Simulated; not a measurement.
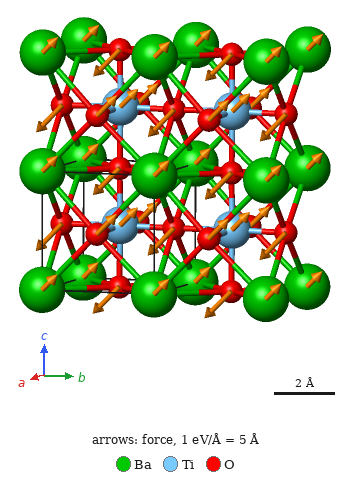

Starting geometry of a crystal of BaTiO₃ (set up in Amm2) with the computed forces as orange arrows. A ball-and-stick model of the cell of the calculation, repeated 1 × 2 × 2 with one cell outlined, seen from a free direction.

The run lets cell and atoms move.

These are results of an electronic-structure code, Kohn-Sham DFT of a periodic cell, PBE, built-in PAW, not measurements.

Input file:
```yaml
crystal:
  lattice:
    - [3.9855, 0.0, 0.0]
    - [0.0, 2.8369, 2.84515]
    - [0.0, -2.8369, 2.84515]
  atoms:
    - { symbol: Ba, position: [0.0, 0.0, 0.0] }
    - { symbol: Ti, position: [0.5, 0.5124, 0.5124] }
    - { symbol: O, position: [0.5, 0.99184, 0.50524] }
    - { symbol: O, position: [0.5, 0.50524, 0.99184] }
    - { symbol: O, position: [0.0, 0.4874, 0.4874] }
hamiltonian:
  xc: pbe
  pseudopotentials: { kind: paw }
kpoints:
  mp_grid: { grid: [7, 7, 7] }
scf:
  occupations: { method: fermi_dirac, width: 0.05 }
output:
  forces: true
  stress: true
  eigenvalues: true
relax:
  f_tol: 0.01
  max_steps: 40
  cell: { stress_tol: 0.05 }
```

Command:
```bash
dft run input.yaml --threads 2 --pin off --max-ram 5632MiB --backend cpu --events-out ev --progress --plain --runs-dir out
```

Question: What follows when this structure is relaxed?

Answer: It isn't relaxed: the largest force vector, on O atoms, is 0.27 eV/Å. The atoms end up moving mostly along the starting forces (cosine between the two patterns 0.88). After 10 accepted moves (13 points after the start) the energy has fallen by 12.4 meV per atom. The largest force component goes from 0.27 to 0.0031 eV/Å. The pressure goes from 2.31 to 0.01 GPa. The line search rejected the trial step at point 5 of the run, counted from 0. The SCF was repeated twice at an unchanged geometry on a basis and grid sized afresh for the cell, which shifted the energy by 2.1 meV per atom at most. The Ti atom moves most relative to the cell: 0.091 Å along [0 1 1]. Largest moves by element: Ti 0.091 Å, O 0.080 Å, Ba 0.069 Å. The drawn cell changes as follows: a 3.986 → 3.972 Å (−0.3 %), b = c 4.018 → 4.106 Å (+2.2 %), α 89.8° → 89.5°; the volume changes by +4.1 %. Near-neighbour distances that change, for instance: O–Ti 2.092 → 2.270 Å, Ba–O 2.917 → 3.059 Å, Ba–O 2.815 → 2.916 Å, O–Ti 1.926 → 1.846 Å. Bond angles that change, for instance: O–Ti–O 91.5° → 98.3°, O–Ti–O 178.4° → 172.0°, Ti–O–Ti 178.4° → 172.0°. The space group stays Amm2 (No. 38). The run took 76 s on 2 threads of Arm Neoverse V2, with other jobs on the host, peak memory 0.44 GiB.
